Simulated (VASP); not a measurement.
**Energy of InRh along an even scaling of the cell**

System: InRh (2 atoms in the cell).
Method: Kohn-Sham DFT of a periodic cell, PBEsol, VASP PAW PBE potentials, recommended, no spin polarisation (VASP 6.6.1).

The 7 runs differ only in the geometry, by an even scaling of the cell at fixed fractional positions. The structure derives from an entry of the Crystallography Open Database.

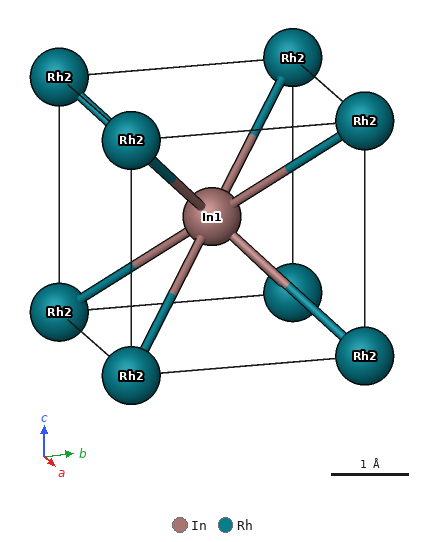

Figure 1. The structure of run 4 (ball-and-stick view of the cell of the calculation, seen slightly off an axis; atoms are numbered from 1 in the order of the input).

## INCAR of run 4
```
SYSTEM = InRh
PREC = Accurate
ENCUT = 520
EDIFF = 1E-7
ISMEAR = -1
SIGMA = 0.05
LREAL = .FALSE.
LASPH = .TRUE.
NELM = 100
ALGO = Normal
ISIF = 2
LWAVE = .FALSE.
LCHARG = .TRUE.
GGA = PS
LELF = .TRUE.
LVHAR = .TRUE.
NBANDS = 21
```

## KPOINTS of run 4
```
Automatic mesh
0
G
  8 8 8
  0 0 0
```

## POSCAR of run 4
```
InRh
1.0
    3.1960000000      0.0000000000      0.0000000000
    0.0000000000      3.1960000000      0.0000000000
    0.0000000000      0.0000000000      3.1960000000
In Rh
1 1
Direct
    0.5000000000      0.5000000000      0.5000000000
    0.0000000000      0.0000000000      0.0000000000
```

Command:
```bash
cat potpaw_PBE.64/In_d/POTCAR potpaw_PBE.64/Rh_pv/POTCAR > POTCAR
mpirun -np 1 vasp_std > vasp.out
```

Run 6 has the same physical settings and fractional positions; its lattice vectors (Å) are:
```
   3.238057    0.000000    0.000000
   0.000000    3.238057    0.000000
   0.000000    0.000000    3.238057
```

## Results, with one run withheld

```csv
run,volume per atom (Å³),"free energy per atom, from the lowest run given (meV)",pressure (GPa)
1,15.343,30.04,11.32
2,15.670,11.52,6.71
3,15.996,1.83,2.62
4,16.323,0.00,−0.99
5,16.649,5.10,−4.18
6,16.976,?,?
7,17.302,32.90,−9.47
```

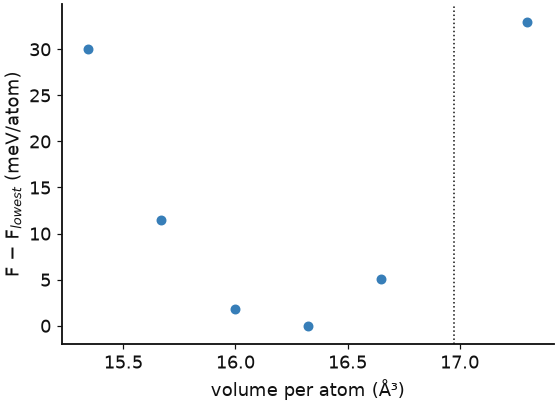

Figure 2. Free energy per atom of the runs given; the dotted line marks run 6.

Fit the runs given and predict run 6.

A cubic polynomial in V^(−2/3) (the Birch–Murnaghan form), fitted to the 6 runs given, misses them by at most 0.02 meV per atom. With x = V^(−2/3) − 0.15624 Å⁻², it reads F = −0.13846 + 505.58 x + 8.1912e+05 x² + 2.9315e+06 x³ (meV per atom). At run 6 it gives 16.31 meV per atom, and the run itself gives 16.32. The slope of the fit gives a pressure −dF/dV of −6.88 GPa there, and the run prints −7.00 GPa. The two needn't agree exactly: the fit is approximate, and the printed stress carries an error of its own. The fit has its minimum at 16.241 Å³ per atom, where V d²F/dV² gives 174 GPa: the bulk modulus at this level, since symmetry fixes the shape and the positions.

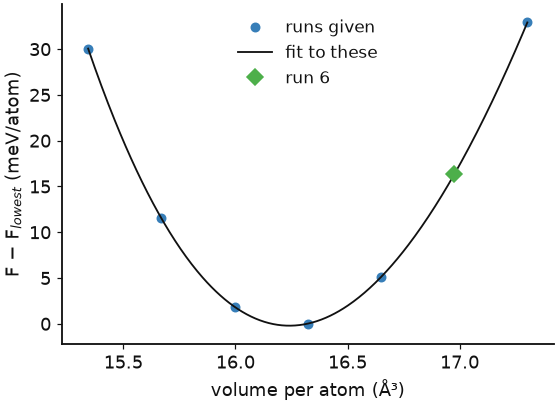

Figure 3. The fit and the withheld run.

## OSZICAR and lines of OUTCAR (run 6)
```
N       E                     dE             d eps       ncg     rms          rms(c)
DAV:   1     0.257804110510E+03    0.25780E+03   -0.15371E+04  1563   0.187E+03
DAV:   2     0.916966715931E+00   -0.25689E+03   -0.24799E+03  1535   0.456E+02
DAV:   3    -0.119638205072E+02   -0.12881E+02   -0.12733E+02  1670   0.107E+02
DAV:   4    -0.122726806292E+02   -0.30886E+00   -0.30872E+00  1713   0.158E+01
DAV:   5    -0.122856364953E+02   -0.12956E-01   -0.12955E-01  2068   0.326E+00    0.780E+00
DAV:   6    -0.120236273839E+02    0.26201E+00   -0.11174E+00  1665   0.109E+01    0.291E+00
DAV:   7    -0.119745914810E+02    0.49036E-01   -0.25820E-01  1924   0.545E+00    0.197E+00
DAV:   8    -0.119578657886E+02    0.16726E-01   -0.48950E-02  1959   0.209E+00    0.460E-01
DAV:   9    -0.119563187001E+02    0.15471E-02   -0.24798E-03  1790   0.659E-01    0.500E-02
DAV:  10    -0.119563004161E+02    0.18284E-04   -0.45311E-05  2271   0.799E-02    0.199E-02
DAV:  11    -0.119562993221E+02    0.10940E-05   -0.48221E-06  2080   0.235E-02    0.381E-03
DAV:  12    -0.119562995879E+02   -0.26579E-06   -0.17625E-07  1239   0.447E-03    0.144E-03
DAV:  13    -0.119562994572E+02    0.13076E-06   -0.28300E-08   860   0.221E-03    0.154E-04
DAV:  14    -0.119562994623E+02   -0.51646E-08   -0.12570E-08   825   0.178E-03
   1 F= -.11956299E+02 E0= -.11950758E+02  d E =-.110826E-01
[... from OUTCAR:]
  free energy    TOTEN  =       -11.95629946 eV
  energy without entropy =      -11.94521688  energy(sigma->0) =      -11.95075817
 E-fermi :  10.8133     XC(G=0): -12.7366     alpha+bet :-17.5631
  free  energy   TOTEN  =       -11.9562994623 eV
  energy  without entropy=      -11.9452168780  energy(sigma->0) =      -11.95075817
```

Wall times with 2 atoms in the input: PBEsol equation of state (5 runs), 6.5 to 6.8 s each; PBEsol single point, 6.9 s. They ran on one MPI rank of Intel Xeon 6975P-C (Granite Rapids). This isn't a like-for-like benchmark. The hosts were shared with other jobs, which can slow a run.
